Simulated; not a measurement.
# Geometry relaxation of Ca17F31 (charge −2) (part 1 of 4)

The run: geometry relaxation of Ca17F31 (defect cell, 48 atoms in the cell, total charge −2). Method and program: DFT PBE, scalar-relativistic, plane waves, PAW, spin-polarised.

The structure derives from a Materials Project entry. It belongs to a series of runs on one base structure; here: Ca on a F site (c), charge -2, atoms relaxed at the host's cell.

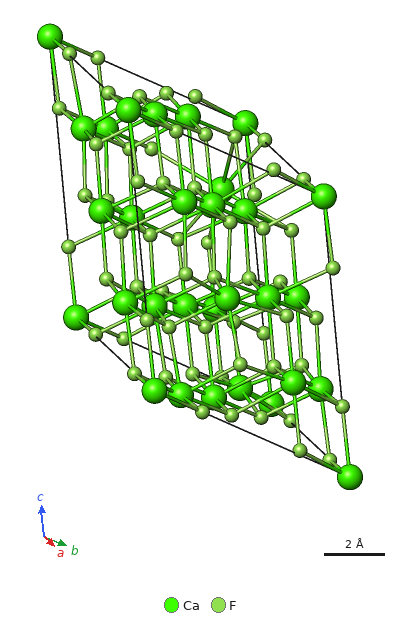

The starting structure (ball-and-stick view of the cell of the calculation, seen slightly off an axis).

The input:
```yaml
crystal:
  lattice:
    - [-5.5117621006, 5.5117621006, -5.5117621006]
    - [5.5117621006, 5.5117621006, 5.5117621006]
    - [5.5117621006, -5.5117621006, -5.5117621006]
  atoms:
    - { symbol: Ca, position: [0.5438239615, 0.75, 0.75], spin: 0.091 }
    - { symbol: Ca, position: [0.25, 0.0438239615, 0.75], spin: 0.091 }
    - { symbol: Ca, position: [0.7579310331, 0.75, 0.4983928345] }
    - { symbol: Ca, position: [-0.0016071655, 0.2579310331, 0.75] }
    - { symbol: Ca, position: [0.5016071655, 0.0016071655, 0.5095381986] }
    - { symbol: Ca, position: [0.7579310331, 0.4983928345, 0.75] }
    - { symbol: Ca, position: [0.25, 0.2579310331, 0.4983928345] }
    - { symbol: Ca, position: [-0.0016071655, 0.75, 0.2579310331] }
    - { symbol: Ca, position: [0.7420689669, -0.0095381986, 0.2420689669] }
    - { symbol: Ca, position: [-0.0438239615, 0.4561760385, 0.4561760385], spin: 0.091 }
    - { symbol: Ca, position: [0.25, 0.75, 0.0438239615], spin: 0.091 }
    - { symbol: Ca, position: [0.4904618014, 0.2420689669, 0.2420689669] }
    - { symbol: Ca, position: [0.25, 0.4983928345, 0.2579310331] }
    - { symbol: Ca, position: [0.0095381986, 0.0016071655, 0.0016071655] }
    - { symbol: Ca, position: [0.7420689669, 0.2420689669, -0.0095381986] }
    - { symbol: Ca, position: [0.5016071655, 0.5095381986, 0.0016071655] }
    - { symbol: Ca, position: [0.25, 0.75, 0.75], spin: 0.091 }
    - { symbol: F, position: [0.0036867891, 0.0175664693, 0.75] }
    - { symbol: F, position: [0.5175664693, 0.75, 0.5036867891] }
    - { symbol: F, position: [0.75, 0.25, 0.75] }
    - { symbol: F, position: [0.25, 0.0175664693, 0.5036867891] }
    - { symbol: F, position: [0.5175664693, 0.5036867891, 0.75] }
    - { symbol: F, position: [-0.0175664693, 0.2361203199, 0.4824335307] }
    - { symbol: F, position: [0.75, 0.75, 0.25] }
    - { symbol: F, position: [0.4963132109, -0.0036867891, 0.2638796801] }
    - { symbol: F, position: [0.7361203199, 0.4824335307, 0.4824335307] }
    - { symbol: F, position: [0.0036867891, 0.75, 0.0175664693] }
    - { symbol: F, position: [0.25, 0.25, 0.25] }
    - { symbol: F, position: [-0.0175664693, 0.4824335307, 0.2361203199] }
    - { symbol: F, position: [0.7638796801, -0.0036867891, -0.0036867891] }
    - { symbol: F, position: [0.4963132109, 0.2638796801, -0.0036867891] }
    - { symbol: F, position: [0.25, 0.5036867891, 0.0175664693] }
    - { symbol: F, position: [0.25, 0.2789871259, 0.75] }
    - { symbol: F, position: [-0.0053427844, 0.4946572156, 0.75], spin: 0.091 }
    - { symbol: F, position: [0.5, 0.25, 0.5] }
    - { symbol: F, position: [0.7789871259, 0.75, 0.75] }
    - { symbol: F, position: [0.25, 0.4946572156, 0.4946572156], spin: 0.091 }
    - { symbol: F, position: [0.5053427844, 0.0053427844, 0.75], spin: 0.091 }
    - { symbol: F, position: [-0.0053427844, 0.75, 0.4946572156], spin: 0.091 }
    - { symbol: F, position: [0.7210128741, 0.2210128741, 0.2210128741] }
    - { symbol: F, position: [0.5, 0.5, 0.25] }
    - { symbol: F, position: [0.75, 0.0, 0.5] }
    - { symbol: F, position: [0.0, 0.25, 0.0] }
    - { symbol: F, position: [0.25, 0.75, 0.2789871259] }
    - { symbol: F, position: [0.0, 0.0, 0.25] }
    - { symbol: F, position: [0.75, 0.5, 0.0] }
    - { symbol: F, position: [0.5053427844, 0.75, 0.0053427844], spin: 0.091 }
    - { symbol: F, position: [0.25, 0.0053427844, 0.0053427844], spin: 0.091 }
  host:
    lattice:
      - [0.0, 2.7558810503, 2.7558810503]
      - [2.7558810503, 0.0, 2.7558810503]
      - [2.7558810503, 2.7558810503, 0.0]
    atoms:
      - { symbol: Ca, position: [0.0, 0.0, 0.0] }
      - { symbol: F, position: [0.75, 0.75, 0.75] }
      - { symbol: F, position: [0.25, 0.25, 0.25] }
total_charge: -2
basis:
  ecutwfc: 420
  xc_grid: 2
kpoints:
  mp_grid: { grid: [2, 2, 2], shift: [0.5, 0.5, 0.5] }
hamiltonian:
  xc: pbe
scf:
  occupations: { method: gaussian, width: 0.01 }
output:
  forces: true
  stress: false
  eigenvalues: true
  populations: true
  charged_corrections:
    defect_position: [0.25, 0.75, 0.75]
    epsilon: [[8.7475, 0.0, 0.0], [0.0, 8.7475, 0.0], [0.0, 0.0, 8.7475]]
  write_density: true
  write_potential: true
  elf: true
  volumetric_format: npy
magnetization:
  spin_polarized: true
relax:
  adjacent_minimum: "off"
  f_tol: 0.025
  max_steps: 45
```

Machine: 4 threads of Arm Neoverse V2, 24 GiB of memory available, shared host.

Launch command:
```bash
dft run input.yaml --threads 4 --pin off --max-ram 6144MiB --backend cpu --events-out ev --progress --plain --runs-dir out
```

What the program printed:
```
Engine: dft, aarch64-unknown-linux-gnu
Pseudopotentials: kind: paw
Pseudopotential: Ca, paw, valence charge 10, recommended cutoff 420 eV (normal), Ca.paw
Pseudopotential: F, paw, valence charge 7, recommended cutoff 420 eV (normal), F.paw
Functional definition: PBE
  parameter kappa = 0.804
  parameter beta = 0.06672455060314922
  exchange = pbe_x(kappa = kappa, mu = beta*pi^2/3)
  correlation = pbe_c(beta = beta)
Crystal: 48 atoms, lattice volume = 669.779 Å³
Basis set: ecut = 420 eV, 13067 PW (Γ), exchange–correlation on 128×128×128 points (8 copies of the dense FFT grid, shifted against one another)
Bands: 244, of which v1, the nominal top of the filled ones, is band 195 counted from 1 (194 counted from 0)
Symmetry: 24 space group operations
Space group: I-43m (ITA 217), of the structure as read, at distance tolerance 8.7e-5 Å
Magnetic group: BNS 217.78 (UNI 1580), of the structure as read, at distance tolerance 8.7e-5 Å
k-points: 2 of 8 (time reversal used)
Non-local potential: Ca, projectors of the file, l = 0: 3, l = 1: 2, l = 2: 2
Non-local potential: F, projectors of the file, l = 0: 2, l = 1: 2, l = 2: 1
PAW form: soft (Blöchl's): semilocal exchange-correlation on the pseudo side does not see the compensation charge
PAW one-centre angular grid: Ca, 110 points (default); XC on 64 Gauss nodes
PAW one-centre angular grid: F, 110 points (default); XC on 64 Gauss nodes
Initial density: superposition of atomic densities (chi_scale 0.1, normalization cell, long waves kept (reshape's long-wave potential 0.70 eV rms))
Starting moments: Σ|m| = 1.001 μB on 11 of 48 sites
Initial wavefunctions: pseudopotential atomic-orbital guess
Functional: x = pbe(κ = 0.804, μ = 0.2195149727645171), c = pbe(β = 0.06672455060314922)
SCF iter   1: F=—  HF=-56123.226116 eV  |F-HF|=—  |Δ(HF+E_count)|=         —  Δρ=1.36e-1 (↑1.36e-1 ↓1.36e-1)  dr2=9.62e2  dr2_m=6.56e-2  M=0.269 μB ∫|m|=0.416 μB  β_m=0.30  ethr=3.10e-3  ⟨swp⟩=9.5  Hψ=5258  notcnv=0  defer=86
preconditioner: auto → Resta (q_TF=auto, 2.492 Å⁻¹)  ε∞=4.4  [insulator: Δε(μ)=0.024 eV  Ē_g=14.612 eV  σ=0.010 eV  W_gap=0.58  n_scr=176 (ndim 8)  ℏωp=26.8 eV  f_vac=0.000  D(μ)=149.92/eV (n_scr^D=2898)  ε∞_Penn≈4.4]
spin=Collinear: Resta preconditioning applied to the charge; magnetization (m = ρ↑ − ρ↓) channel mixes plain (no charge-response kernel on spin).
SCF iter   2: F=—  HF=-56027.029052 eV  |F-HF|=—  |Δ(HF+E_count)|=    9.62e1  Δρ=3.33e-2 (↑3.33e-2 ↓3.12e-2)  dr2=3.77e1  dr2_m=4.60e-2  M=1.499 μB ∫|m|=1.505 μB  β_m=0.30  ethr=3.10e-3  ⟨swp⟩=6.0  Hψ=2458  notcnv=0  defer=166
preconditioner: auto → Kerker (q_TF=auto, 2.492 Å⁻¹)  [metal: Δε(μ)=0.006 eV  Ē_g=9.187 eV  σ=0.010 eV  W_gap=0.32  n_scr=176 (ndim 8)  ℏωp=20.1 eV  f_vac=0.000  D(μ)=106.50/eV (n_scr^D=1744)]
spin=Collinear: Kerker preconditioning applied to the charge; magnetization (m = ρ↑ − ρ↓) channel mixes plain (no charge-response kernel on spin).
SCF iter   3: F=—  HF=-56019.800387 eV  |F-HF|=—  |Δ(HF+E_count)|=    7.23e0  Δρ=2.36e-2 (↑2.36e-2 ↓2.09e-2)  dr2=1.99e1  dr2_m=8.60e-2  M=2.862 μB ∫|m|=2.864 μB  β_m=0.30  ethr=3.10e-3  ⟨swp⟩=5.8  Hψ=1917  notcnv=0  defer=171
SCF iter   4: F=—  HF=-56013.808710 eV  |F-HF|=—  |Δ(HF+E_count)|=    5.99e0  Δρ=1.73e-2 (↑1.73e-2 ↓9.33e-3)  dr2=7.76e0  dr2_m=4.27e-1  M=3.000 μB ∫|m|=3.009 μB  β_m=0.30  ethr=3.10e-3  ⟨swp⟩=7.2  Hψ=2603  notcnv=0  defer=167
SCF iter   5: F=—  HF=-56012.846792 eV  |F-HF|=—  |Δ(HF+E_count)|=   9.62e-1  Δρ=7.11e-3 (↑7.11e-3 ↓5.83e-3)  dr2=1.55e0  dr2_m=5.82e-2  M=3.000 μB ∫|m|=3.008 μB  β_m=0.30  ethr=1.99e-3  ⟨swp⟩=10.2  Hψ=2820  notcnv=0  defer=161
SCF iter   6: F=—  HF=-56012.878947 eV  |F-HF|=—  |Δ(HF+E_count)|=   3.22e-2  Δρ=5.16e-3 (↑5.16e-3 ↓4.31e-3)  dr2=8.60e-1  dr2_m=1.96e-2  M=3.000 μB ∫|m|=3.006 μB  β_m=0.30  ethr=3.98e-4  ⟨swp⟩=8.2  Hψ=1978  notcnv=0  defer=163
Mixer restart at iter 6: flushing history
spin-set hold released at iteration 6 (site moments contracting): the magnetisation degrees of freedom join the quasi-Newton model from the next iteration; the mixer history was flushed
SCF iter   7: F=—  HF=-56012.868965 eV  |F-HF|=—  |Δ(HF+E_count)|=   9.98e-3  Δρ=3.55e-3 (↑3.55e-3 ↓3.13e-3)  dr2=4.44e-1  dr2_m=1.23e-2  M=3.000 μB ∫|m|=3.019 μB  β_m=0.62  ethr=2.21e-4  ⟨swp⟩=4.2  Hψ=1227  notcnv=0  defer=164
SCF iter   8: F=—  HF=-56012.950884 eV  |F-HF|=—  |Δ(HF+E_count)|=   8.19e-2  Δρ=1.57e-3 (↑1.57e-3 ↓1.16e-3)  dr2=1.15e-1  dr2_m=3.93e-3  M=3.000 μB ∫|m|=3.164 μB  β_m=0.81  ethr=1.14e-4  ⟨swp⟩=8.5  Hψ=1990  notcnv=0  defer=164
preconditioner: auto → Resta (q_TF=auto, 2.492 Å⁻¹)  ε∞=3.4  [insulator: Δε(μ)=0.372 eV  Ē_g=15.961 eV  σ=0.010 eV  W_gap=1.00  n_scr=176 (ndim 8)  ℏωp=24.6 eV  f_vac=0.059  D(μ)=0.00/eV (n_scr^D=0)  ε∞_Penn≈3.4]
spin=Collinear: Resta preconditioning applied to the charge; magnetization (m = ρ↑ − ρ↓) channel mixes plain (no charge-response kernel on spin).
SCF iter   9: F=—  HF=-56012.984797 eV  |F-HF|=—  |Δ(HF+E_count)|=   3.39e-2  Δρ=1.61e-3 (↑1.61e-3 ↓1.21e-3)  dr2=5.94e-2  dr2_m=1.41e-3  M=3.000 μB ∫|m|=3.218 μB  β_m=0.70  ethr=2.95e-5  ⟨swp⟩=7.5  Hψ=1778  notcnv=0  defer=167
SCF iter  10: F=—  HF=-56012.981400 eV  |F-HF|=—  |Δ(HF+E_count)|=   3.40e-3  Δρ=3.35e-4 (↑3.35e-4 ↓2.81e-4)  dr2=3.37e-3  dr2_m=2.15e-4  M=3.000 μB ∫|m|=3.245 μB  β_m=0.85  ethr=1.53e-5  ⟨swp⟩=7.5  Hψ=1790  notcnv=0  defer=159
SCF iter  11: F=—  HF=-56012.986198 eV  |F-HF|=—  |Δ(HF+E_count)|=   4.80e-3  Δρ=2.08e-4 (↑2.08e-4 ↓1.74e-4)  dr2=6.33e-4  dr2_m=3.57e-5  M=3.000 μB ∫|m|=3.241 μB  β_m=0.78  ethr=8.66e-7  ⟨swp⟩=6.0  Hψ=1810  notcnv=0  defer=159
SCF iter  12: F=—  HF=-56012.986320 eV  |F-HF|=—  |Δ(HF+E_count)|=   1.22e-4  Δρ=9.07e-5 (↑9.07e-5 ↓8.89e-5)  dr2=1.47e-4  dr2_m=6.73e-6  M=3.000 μB ∫|m|=3.234 μB  β_m=0.74  ethr=1.63e-7  ⟨swp⟩=4.2  Hψ=1846  notcnv=0  defer=159
SCF iter  13: F=—  HF=-56012.986354 eV  |F-HF|=—  |Δ(HF+E_count)|=   3.41e-5  Δρ=2.52e-5 (↑2.52e-5 ↓2.45e-5)  dr2=1.40e-5  dr2_m=7.67e-7  M=3.000 μB ∫|m|=3.229 μB  β_m=0.82  ethr=4.02e-9  ⟨swp⟩=27.0  Hψ=10146  notcnv=0
SCF iter  14: F=-56012.986371 eV  HF=-56012.986370 eV  |F-HF|=5.99e-7  |Δ(HF+E_count)|=   1.62e-5  Δρ=7.54e-6 (↑6.13e-6 ↓7.54e-6)  dr2=8.40e-7  dr2_m=9.75e-8  M=3.000 μB ∫|m|=3.227 μB  ethr=3.59e-9  ⟨swp⟩=13.2  Hψ=7392  notcnv=0
SCF 1 converged in 14 iterations: F = -56012.986371 eV  dr2 = 8.40e-7
  greatest PAW one-centre occupation: 0.996 electrons in one spin orbital (limit 2), on the Ca atom at site 16 (counted from 0), in its partial waves of l = 0
relax step   1: F+E_penalty+E_count = -56012.98637093 eV  Δ(F+E_penalty+E_count) = +0.000e0 eV  max|allowed force component| = 3.626e-1 eV/Å  Δτ_max = 0.0000 Å  (14 SCF iters, dr2 threshold 1.56e-5 eV, accepted)
Initial density: handed on by an earlier stage of this run
Starting moments: Σ|m| = 1.001 μB on 11 of 48 sites; this step starts from the density that it was given
Initial wavefunctions: those handed on with the density
iter 1 solved again at ethr=6.51e-4 eV; its pass at ethr=3.10e-3 eV (dr2=2.53e0 eV) is discarded
SCF iter   1: F=—  HF=-56013.843800 eV  |F-HF|=—  |Δ(HF+E_count)|=         —  Δρ=6.75e-3 (↑6.75e-3 ↓5.71e-3)  dr2=2.59e0  dr2_m=2.24e-2  M=3.000 μB ∫|m|=3.091 μB  β_m=0.30  ethr=6.51e-4  ⟨swp⟩=1.0  Hψ=3480  notcnv=0  defer=143
preconditioner: auto → Resta (q_TF=auto, 2.492 Å⁻¹)  ε∞=3.3  [insulator: Δε(μ)=0.593 eV  Ē_g=17.905 eV  σ=0.010 eV  W_gap=1.00  n_scr=176 (ndim 8)  ℏωp=27.0 eV  f_vac=0.075  D(μ)=0.00/eV (n_scr^D=0)  ε∞_Penn≈3.3]
spin=Collinear: Resta preconditioning applied to the charge; magnetization (m = ρ↑ − ρ↓) channel mixes plain (no charge-response kernel on spin).
SCF iter   2: F=—  HF=-56013.387699 eV  |F-HF|=—  |Δ(HF+E_count)|=   4.56e-1  Δρ=3.48e-3 (↑3.48e-3 ↓3.42e-3)  dr2=6.79e-1  dr2_m=1.99e-3  M=3.000 μB ∫|m|=3.117 μB  β_m=0.43  ethr=6.51e-4  ⟨swp⟩=4.0  Hψ=1144  notcnv=0  defer=143
SCF iter   3: F=—  HF=-56013.204539 eV  |F-HF|=—  |Δ(HF+E_count)|=   1.83e-1  Δρ=1.37e-3 (↑1.37e-3 ↓1.09e-3)  dr2=4.89e-2  dr2_m=1.16e-3  M=3.000 μB ∫|m|=3.162 μB  β_m=0.56  ethr=1.74e-4  ⟨swp⟩=3.0  Hψ=1592  notcnv=0  defer=171
SCF iter   4: F=—  HF=-56013.190254 eV  |F-HF|=—  |Δ(HF+E_count)|=   1.43e-2  Δρ=3.49e-4 (↑3.49e-4 ↓3.11e-4)  dr2=2.61e-3  dr2_m=3.04e-5  M=3.000 μB ∫|m|=3.173 μB  β_m=0.66  ethr=1.26e-5  ⟨swp⟩=3.0  Hψ=1573  notcnv=0  defer=171
SCF iter   5: F=—  HF=-56013.191200 eV  |F-HF|=—  |Δ(HF+E_count)|=   9.46e-4  Δρ=1.67e-4 (↑1.67e-4 ↓1.64e-4)  dr2=4.96e-4  dr2_m=3.20e-6  M=3.000 μB ∫|m|=3.173 μB  β_m=0.62  ethr=6.72e-7  ⟨swp⟩=2.2  Hψ=1632  notcnv=0  defer=171
SCF iter   6: F=—  HF=-56013.191174 eV  |F-HF|=—  |Δ(HF+E_count)|=   2.58e-5  Δρ=4.61e-5 (↑4.47e-5 ↓4.61e-5)  dr2=3.23e-5  dr2_m=1.86e-6  M=3.000 μB ∫|m|=3.172 μB  β_m=0.76  ethr=1.27e-7  ⟨swp⟩=2.0  Hψ=1502  notcnv=0  defer=171
iter 7 did not close the SCF: its close was put off for a magnetic moment that had not settled (scf_convergence_deferred on its scf_iter line)
SCF iter   7: F=-56013.191217 eV  HF=-56013.191215 eV  |F-HF|=2.02e-6  |Δ(HF+E_count)|=   4.05e-5  Δρ=1.83e-5 (↑1.83e-5 ↓1.67e-5)  dr2=7.57e-6  dr2_m=2.83e-7  M=3.000 μB ∫|m|=3.171 μB  β_m=0.76  ethr=2.11e-9  ⟨swp⟩=18.2  Hψ=8868  notcnv=0
SCF iter   8: F=-56013.191220 eV  HF=-56013.191220 eV  |F-HF|=4.30e-7  |Δ(HF+E_count)|=   5.08e-6  Δρ=7.31e-6 (↑7.25e-6 ↓7.31e-6)  dr2=1.22e-6  dr2_m=2.55e-8  M=3.000 μB ∫|m|=3.171 μB  ethr=1.95e-9  ⟨swp⟩=8.5  Hψ=6507  notcnv=0
SCF 2 converged in 8 iterations: F = -56013.191220 eV  dr2 = 1.22e-6
relax step   2: F+E_penalty+E_count = -56013.19122007 eV  Δ(F+E_penalty+E_count) = -2.048e-1 eV  max|allowed force component| = 1.022e-1 eV/Å  Δτ_max = 0.1135 Å  (8 SCF iters, dr2 threshold 8.22e-6 eV, accepted)
SCF iter   1: F=—  HF=-56013.235389 eV  |F-HF|=—  |Δ(HF+E_count)|=         —  Δρ=1.54e-3 (↑1.54e-3 ↓1.44e-3)  dr2=5.23e-2  dr2_m=7.50e-4  M=3.000 μB ∫|m|=3.155 μB  β_m=0.30  ethr=6.34e-4  ⟨swp⟩=3.0  Hψ=1587  notcnv=0  defer=171
preconditioner: auto → Resta (q_TF=auto, 2.492 Å⁻¹)  ε∞=3.3  [insulator: Δε(μ)=0.578 eV  Ē_g=17.971 eV  σ=0.010 eV  W_gap=1.00  n_scr=176 (ndim 8)  ℏωp=27.0 eV  f_vac=0.076  D(μ)=0.00/eV (n_scr^D=0)  ε∞_Penn≈3.3]
spin=Collinear: Resta preconditioning applied to the charge; magnetization (m = ρ↑ − ρ↓) channel mixes plain (no charge-response kernel on spin).
SCF iter   2: F=—  HF=-56013.225956 eV  |F-HF|=—  |Δ(HF+E_count)|=   9.43e-3  Δρ=9.51e-4 (↑9.51e-4 ↓9.37e-4)  dr2=1.75e-2  dr2_m=1.60e-4  M=3.000 μB ∫|m|=3.148 μB  β_m=0.49  ethr=1.35e-5  ⟨swp⟩=3.0  Hψ=1174  notcnv=0  defer=171
SCF iter   3: F=—  HF=-56013.220714 eV  |F-HF|=—  |Δ(HF+E_count)|=   5.24e-3  Δρ=2.58e-4 (↑2.58e-4 ↓2.39e-4)  dr2=9.14e-4  dr2_m=1.58e-5  M=3.000 μB ∫|m|=3.141 μB  β_m=0.55  ethr=4.49e-6  ⟨swp⟩=3.0  Hψ=1556  notcnv=0  defer=171
SCF iter   4: F=—  HF=-56013.220604 eV  |F-HF|=—  |Δ(HF+E_count)|=   1.10e-4  Δρ=7.25e-5 (↑7.25e-5 ↓6.61e-5)  dr2=5.72e-5  dr2_m=1.05e-6  M=3.000 μB ∫|m|=3.139 μB  β_m=0.68  ethr=2.35e-7  ⟨swp⟩=2.2  Hψ=1364  notcnv=0  defer=171
SCF iter   5: F=—  HF=-56013.221766 eV  |F-HF|=—  |Δ(HF+E_count)|=   1.16e-3  Δρ=2.28e-5 (↑2.15e-5 ↓2.28e-5)  dr2=1.11e-5  dr2_m=7.86e-8  M=3.000 μB ∫|m|=3.138 μB  β_m=0.67  ethr=1.47e-8  ⟨swp⟩=2.2  Hψ=1521  notcnv=0  defer=171
SCF iter   6: F=—  HF=-56013.221769 eV  |F-HF|=—  |Δ(HF+E_count)|=   2.85e-6  Δρ=8.66e-6 (↑8.66e-6 ↓8.34e-6)  dr2=1.72e-6  dr2_m=2.56e-8  M=3.000 μB ∫|m|=3.138 μB  β_m=0.77  ethr=2.85e-9  ⟨swp⟩=2.0  Hψ=1515  notcnv=0  defer=171
SCF iter   7: F=-56013.221771 eV  HF=-56013.221771 eV  |F-HF|=2.19e-7  |Δ(HF+E_count)|=   1.89e-6  Δρ=2.36e-6 (↑2.31e-6 ↓2.36e-6)  dr2=1.52e-7  dr2_m=1.59e-9  M=3.000 μB ∫|m|=3.137 μB  ethr=1.68e-10  ⟨swp⟩=18.0  Hψ=7194  notcnv=0
SCF 3 converged in 7 iterations: F = -56013.221771 eV  dr2 = 1.52e-7
relax step   3: F+E_penalty+E_count = -56013.22177139 eV  Δ(F+E_penalty+E_count) = -3.055e-2 eV  max|allowed force component| = 2.426e-2 eV/Å  Δτ_max = 0.0253 Å  (7 SCF iters, dr2 threshold 6.53e-7 eV, accepted)
iter 1 solved again at ethr=3.91e-11 eV; its pass at ethr=3.10e-3 eV (dr2=1.52e-7 eV) is discarded
SCF iter   1: F=—  HF=-56013.221771 eV  |F-HF|=—  |Δ(HF+E_count)|=         —  Δρ=2.36e-6 (↑2.31e-6 ↓2.36e-6)  dr2=1.52e-7  dr2_m=1.59e-9  M=3.000 μB ∫|m|=3.137 μB  β_m=0.30  ethr=3.91e-11  ⟨swp⟩=1.0  Hψ=2280  notcnv=0
preconditioner: auto → Resta (q_TF=auto, 2.492 Å⁻¹)  ε∞=3.3  [insulator: Δε(μ)=0.594 eV  Ē_g=17.960 eV  σ=0.010 eV  W_gap=1.00  n_scr=176 (ndim 8)  ℏωp=27.0 eV  f_vac=0.077  D(μ)=0.00/eV (n_scr^D=0)  ε∞_Penn≈3.3]
spin=Collinear: Resta preconditioning applied to the charge; magnetization (m = ρ↑ − ρ↓) channel mixes plain (no charge-response kernel on spin).
iter 2 did not close the SCF: its close was put off for a magnetic moment that had not settled (scf_convergence_deferred on its scf_iter line)
SCF iter   2: F=-56013.221771 eV  HF=-56013.221771 eV  |F-HF|=1.64e-7  |Δ(HF+E_count)|=   8.35e-8  Δρ=1.72e-6 (↑1.68e-6 ↓1.72e-6)  dr2=9.75e-8  dr2_m=1.10e-9  M=3.000 μB ∫|m|=3.137 μB  β_m=0.65  ethr=2.57e-11  ⟨swp⟩=5.5  Hψ=4560  notcnv=0
SCF iter   3: F=-56013.221771 eV  HF=-56013.221771 eV  |F-HF|=1.10e-8  |Δ(HF+E_count)|=   1.87e-7  Δρ=9.15e-7 (↑8.71e-7 ↓9.15e-7)  dr2=2.12e-8  dr2_m=7.98e-11  M=3.000 μB ∫|m|=3.137 μB  ethr=2.51e-11  ⟨swp⟩=6.2  Hψ=5435  notcnv=0
SCF 4 converged in 3 iterations: F = -56013.221771 eV  dr2 = 2.12e-8
relax step   4: F+E_penalty+E_count = -56013.22177145 eV  Δ(F+E_penalty+E_count) = -6.208e-8 eV  max|allowed force component| = 2.428e-2 eV/Å  Δτ_max = 0.0000 Å  (3 SCF iters, accepted)
```
